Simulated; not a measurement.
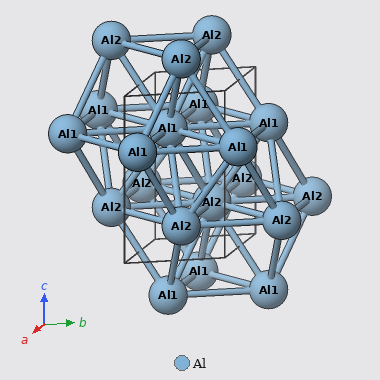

The system is Al (P6_3/mmc, No. 194; 2 atoms in the cell); the picture shows the reference structure. The energy is mapped over the lattice constants a and c of the conventional cell. Coordinates scanned: (1) lattice constant a (and b); (2) lattice constant c. Nothing is relaxed (symmetry fixes all fractional coordinates). Grid: 9 × 9 points. Points are written as (first, second). Energies are in meV/atom, from the lowest grid point. Level of theory: DFT LDA, scalar-relativistic, plane waves, PAW. Settings: cutoff 420 eV, k-mesh 18×18×10 in the order of the run's cell vectors, gaussian smearing 0.15 eV, no spin polarisation.

Its coordinates:

```yaml
crystal:
  lattice:
    - [2.80246, 0.00000, 0.00000]
    - [-1.40123, 2.42701, 0.00000]
    - [0.00000, 0.00000, 4.68623]
  atoms:
    - { symbol: Al, position: [0.66667, 0.33333, 0.75000] }
    - { symbol: Al, position: [0.33333, 0.66667, 0.25000] }
```

The input of one point:

```yaml
crystal:
  lattice:
    - [2.8024648109, 0.0, 0.0]
    - [-1.4012324054, 2.4270057195, 0.0]
    - [0.0, 0.0, 4.6862330202]
  atoms:
    - { symbol: Al, position: [0.6666666667, 0.3333333333, 0.75] }
    - { symbol: Al, position: [0.3333333333, 0.6666666667, 0.25] }
basis:
  ecutwfc: 420
kpoints:
  mp_grid: { grid: [18, 18, 10] }
hamiltonian:
  xc: lda
  pseudopotentials: { kind: paw, paw: { folder: soft_1 } }
scf:
  occupations: { method: gaussian, width: 0.15 }
output:
  forces: true
  stress: true
  eigenvalues: true
  write_density: true
  write_potential: true
  elf: true
  volumetric_format: npy
```

Range: lattice constant a (and b) from 2.606 to 2.999 Å; lattice constant c from 4.311 to 5.061 Å.

**What will the energy surface look like?**

The lowest grid point is at (2.802 Å, 4.686 Å). No other kind of well shows on this grid. The highest grid point, (2.606 Å, 4.311 Å), lies 250 meV/atom above the lowest. Round the minimum the valley is strongly tilted: raising lattice constant a (and b) shifts the best value of lattice constant c downwards (coupling k₁₂/√(k₁₁k₂₂) about 0.7).

| lattice constant c ↓, lattice constant a (and b) → | 2.606 | 2.655 | 2.704 | 2.753 | 2.802 | 2.852 | 2.901 | 2.950 | 2.999 |
| --- | --- | --- | --- | --- | --- | --- | --- | --- | --- |
| 5.061 | 105 | 59 | 33 | 25 | 30 | 48 | 74 | 109 | 149 |
| 4.967 | 104 | 54 | 25 | 14 | 17 | 33 | 57 | 89 | 126 |
| 4.874 | 106 | 53 | 21 | 7 | 8 | 20 | 42 | 71 | 104 |
| 4.780 | 112 | 56 | 21 | 4 | 2 | 11 | 29 | 54 | 85 |
| 4.686 | 124 | 64 | 26 | 6 | 0 | 4 | 18 | 39 | 68 |
| 4.593 | 142 | 79 | 37 | 13 | 1 | 1 | 11 | 29 | 55 |
| 4.499 | 169 | 102 | 55 | 24 | 7 | 3 | 9 | 24 | 46 |
| 4.405 | 205 | 132 | 78 | 42 | 21 | 12 | 14 | 24 | 42 |
| 4.311 | 250 | 170 | 110 | 69 | 42 | 29 | 26 | 31 | 43 |

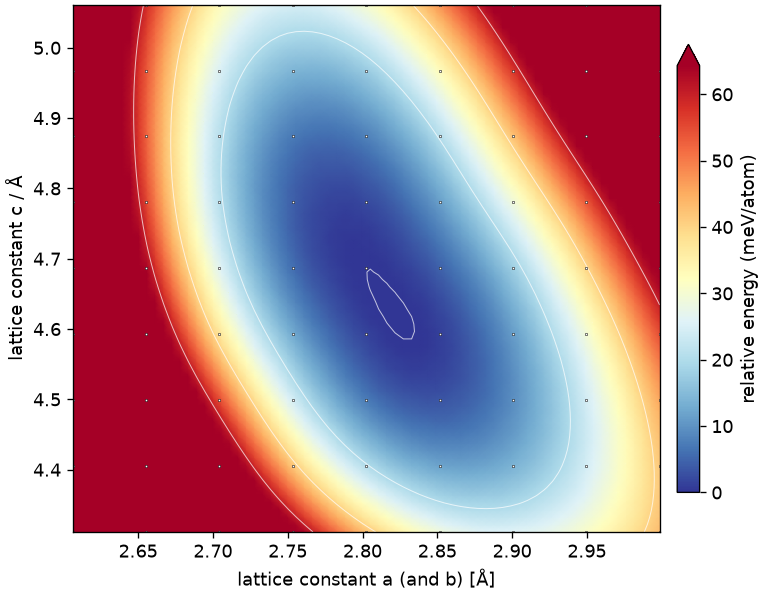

The picture shows a smooth colour map with a few white contour lines, dots at the grid points, one colour for all values above the top of the scale. Between grid points the surface is interpolated.

The whole map (81 points run) took 3.3 min on 1 thread of Arm Neoverse V2, on a shared host.
